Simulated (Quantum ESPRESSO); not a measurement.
Run report: Be, projected density-of-states run (part 2 of 2)

Be (P6₃/mmc, 2 atoms in the cell); Kohn-Sham DFT of a periodic cell, Q2D, PseudoDojo 0.4 SR PBE stringent, spin-polarised (Quantum ESPRESSO 7.5); cutoff 1442.2 eV, 13×13×8 k-mesh, fermi-dirac of 0.1 eV, collinear spins. The structure derives from an entry of the Crystallography Open Database. The settings are looser than a standard set-up, so the numbers are not reference values.

Geometry of the input (Å; fractional positions):
```
2.2853  0.0000  0.0000
-1.1426  1.9791  0.0000
0.0000  0.0000  3.5842
Be 0.6667  0.3333  0.7500
Be 0.3333  0.6667  0.2500
```

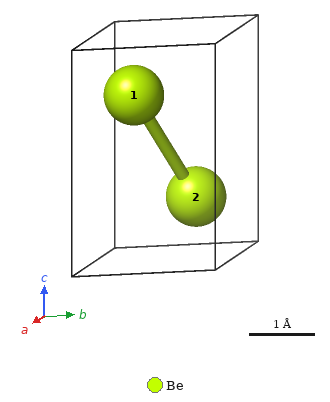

*The input geometry (ball-and-stick view of the cell of the calculation, seen slightly off an axis; atoms are numbered from 1 in the order of the input).*

### File pp_potential.out
```
This program is part of the open-source Quantum ESPRESSO suite
     for quantum simulation of materials; please cite
         "P. Giannozzi et al., J. Phys.:Condens. Matter 21 395502 (2009);
         "P. Giannozzi et al., J. Phys.:Condens. Matter 29 465901 (2017);
         "P. Giannozzi et al., J. Chem. Phys. 152 154105 (2020);
          URL
     in publications or presentations arising from this work. More details at

     ./tmp/pwscf.save/

     IMPORTANT: XC functional enforced from input :
     Exchange-correlation= PBEQ2D
                           (   1   4  19  12   0   0   0)
     Any further DFT definition will be discarded
     Please, verify this is what you really want

     G-vector sticks info
     --------------------
     sticks:   dense  smooth     PW     G-vecs:    dense   smooth      PW
     Sum         547     547    163                16119    16119    2671

     Using Slab Decomposition

     Calling punch_plot, plot_num =  11
     Writing data to file  potential.dat
     Reading data from file  potential.dat

     Writing data to be plotted to file potential.cube
     Plot Type: 3D                     Output format: Gaussian cube

=------------------------------------------------------------------------------=
   JOB DONE.
=------------------------------------------------------------------------------=
```

### File pp_spin.out
```
This program is part of the open-source Quantum ESPRESSO suite
     for quantum simulation of materials; please cite
         "P. Giannozzi et al., J. Phys.:Condens. Matter 21 395502 (2009);
         "P. Giannozzi et al., J. Phys.:Condens. Matter 29 465901 (2017);
         "P. Giannozzi et al., J. Chem. Phys. 152 154105 (2020);
          URL
     in publications or presentations arising from this work. More details at

     ./tmp/pwscf.save/

     IMPORTANT: XC functional enforced from input :
     Exchange-correlation= PBEQ2D
                           (   1   4  19  12   0   0   0)
     Any further DFT definition will be discarded
     Please, verify this is what you really want

     G-vector sticks info
     --------------------
     sticks:   dense  smooth     PW     G-vecs:    dense   smooth      PW
     Sum         547     547    163                16119    16119    2671

     Using Slab Decomposition

     Calling punch_plot, plot_num =   6
     Writing data to file  spin.dat
     Reading data from file  spin.dat

     Writing data to be plotted to file spin.cube
     Plot Type: 3D                     Output format: Gaussian cube

=------------------------------------------------------------------------------=
   JOB DONE.
=------------------------------------------------------------------------------=
```

### File pp_elf.out
```
This program is part of the open-source Quantum ESPRESSO suite
     for quantum simulation of materials; please cite
         "P. Giannozzi et al., J. Phys.:Condens. Matter 21 395502 (2009);
         "P. Giannozzi et al., J. Phys.:Condens. Matter 29 465901 (2017);
         "P. Giannozzi et al., J. Chem. Phys. 152 154105 (2020);
          URL
     in publications or presentations arising from this work. More details at

     ./tmp/pwscf.save/

     IMPORTANT: XC functional enforced from input :
     Exchange-correlation= PBEQ2D
                           (   1   4  19  12   0   0   0)
     Any further DFT definition will be discarded
     Please, verify this is what you really want

     G-vector sticks info
     --------------------
     sticks:   dense  smooth     PW     G-vecs:    dense   smooth      PW
     Sum         547     547    163                16119    16119    2671

     Using Slab Decomposition

     Calling punch_plot, plot_num =   8
     Message from routine do_elf_kin:
     elf/kin + US not fully implemented
     Writing data to file  elf.dat
     Reading data from file  elf.dat

     Writing data to be plotted to file elf.cube
     Plot Type: 3D                     Output format: Gaussian cube

=------------------------------------------------------------------------------=
   JOB DONE.
=------------------------------------------------------------------------------=
```

### File nscf.out
```
This program is part of the open-source Quantum ESPRESSO suite
     for quantum simulation of materials; please cite
         "P. Giannozzi et al., J. Phys.:Condens. Matter 21 395502 (2009);
         "P. Giannozzi et al., J. Phys.:Condens. Matter 29 465901 (2017);
         "P. Giannozzi et al., J. Chem. Phys. 152 154105 (2020);
          URL
     in publications or presentations arising from this work. More details at

     IMPORTANT: XC functional enforced from input :
     Exchange-correlation= Q2D
                           (   1   4  19  12   0   0   0)
     Any further DFT definition will be discarded
     Please, verify this is what you really want

     Atomic positions and unit cell read from directory:
     ./tmp/pwscf.save/

     Message from routine setup:
     using ibrav=0 with symmetry is DISCOURAGED, use correct ibrav instead
     [opt_tetra]  Optimized tetrahedron method is used.

     G-vector sticks info
     --------------------
     sticks:   dense  smooth     PW     G-vecs:    dense   smooth      PW
     Sum         547     547    163                16119    16119    2671

     Using Slab Decomposition

     bravais-lattice index     =            0
     lattice parameter (alat)  =       4.3186  a.u.
     unit-cell volume          =     109.3971 (a.u.)^3
     number of atoms/cell      =            2
     number of atomic types    =            2
     number of electrons       =         8.00
     number of Kohn-Sham states=           12
     kinetic-energy cutoff     =     106.0000  Ry
     charge density cutoff     =     424.0000  Ry
     Exchange-correlation= Q2D
                           (   1   4  19  12   0   0   0)

     celldm(1)=   4.318591  celldm(2)=   0.000000  celldm(3)=   0.000000
     celldm(4)=   0.000000  celldm(5)=   0.000000  celldm(6)=   0.000000

     crystal axes: (cart. coord. in units of alat)
               a(1) = (   1.000000   0.000000   0.000000 )
               a(2) = (  -0.500000   0.866025   0.000000 )
               a(3) = (   0.000000   0.000000   1.568372 )

     reciprocal axes: (cart. coord. in units 2 pi/alat)
               b(1) = (  1.000000  0.577350 -0.000000 )
               b(2) = (  0.000000  1.154701  0.000000 )
               b(3) = (  0.000000 -0.000000  0.637604 )

     PseudoPot. # 1 for Be read from file:
     Be.upf
     Pseudo is Norm-conserving, Zval =  4.0
     Generated using ONCVPSP code by D. R. Hamann
     Using radial grid of 1358 points,  4 beta functions with:
                l(1) =   0
                l(2) =   0
                l(3) =   1
                l(4) =   1

     PseudoPot. # 2 for Be read from file:
     Be.upf
     Pseudo is Norm-conserving, Zval =  4.0
     Generated using ONCVPSP code by D. R. Hamann
     Using radial grid of 1358 points,  4 beta functions with:
                l(1) =   0
                l(2) =   0
                l(3) =   1
                l(4) =   1

     atomic species   valence    mass     pseudopotential
     Be1               4.00     9.01220     Be( 1.00)
     Be2               4.00     9.01220     Be( 1.00)

     Starting magnetic structure
     atomic species   magnetization
     Be1             0.125
     Be2            -0.125

     12 Sym. Ops. (no inversion) found ( 6 have fractional translation)

   Cartesian axes

     site n.     atom                  positions (alat units)
         1        Be1    tau(   1) = (   0.5000000   0.2886751   1.1762788  )
         2        Be2    tau(   2) = (  -0.0000000   0.5773503   0.3920929  )

     number of k points=   308 (tetrahedron method)

     Number of k-points >= 100: set verbosity='high' to print them.

     Dense  grid:    16119 G-vectors     FFT dimensions: (  30,  30,  48)

     Generating pointlists ...
     new r_m :   0.4017 (alat units)  1.7347 (a.u.) for type    1
     new r_m :   0.4017 (alat units)  1.7347 (a.u.) for type    2

     The potential is recalculated from file :
     ./tmp/pwscf.save/charge-density

     Starting wfcs are    4 randomized atomic wfcs +    8 random wfcs

     Band Structure Calculation
     Davidson diagonalization with overlap

     ethr =  1.25E-10,  avg # of iterations = 21.1

     End of band structure calculation

     Number of k-points >= 100: set verbosity='high' to print the bands.

     the Fermi energy is     8.3092 ev
     (compare with:     8.1785 eV, computed in scf)

=------------------------------------------------------------------------------=
   JOB DONE.
=------------------------------------------------------------------------------=
```

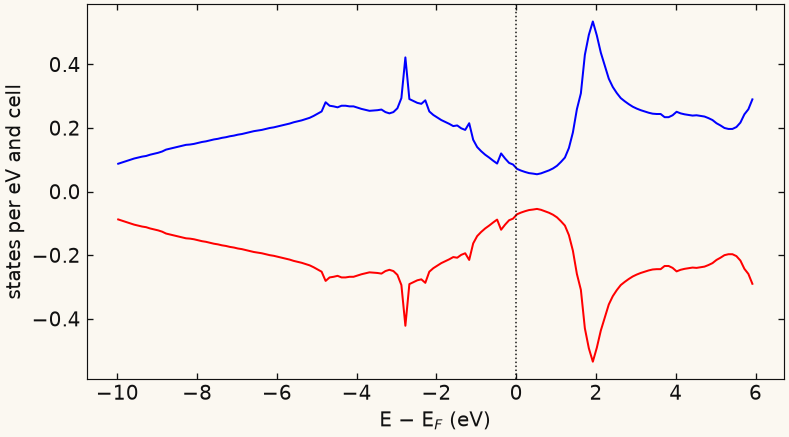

*Density of states from the levels on the mesh of the run, whose fine structure reflects that mesh, with energies from the Fermi level of the run (spin down drawn downwards).*

At the top of the window the curve may fall because the computed bands end.

Cost: the Quantum ESPRESSO run behind this (2 atoms in its input) needed 2.3 min on one thread of Arm Neoverse V1. The host was shared, so the time is rough.
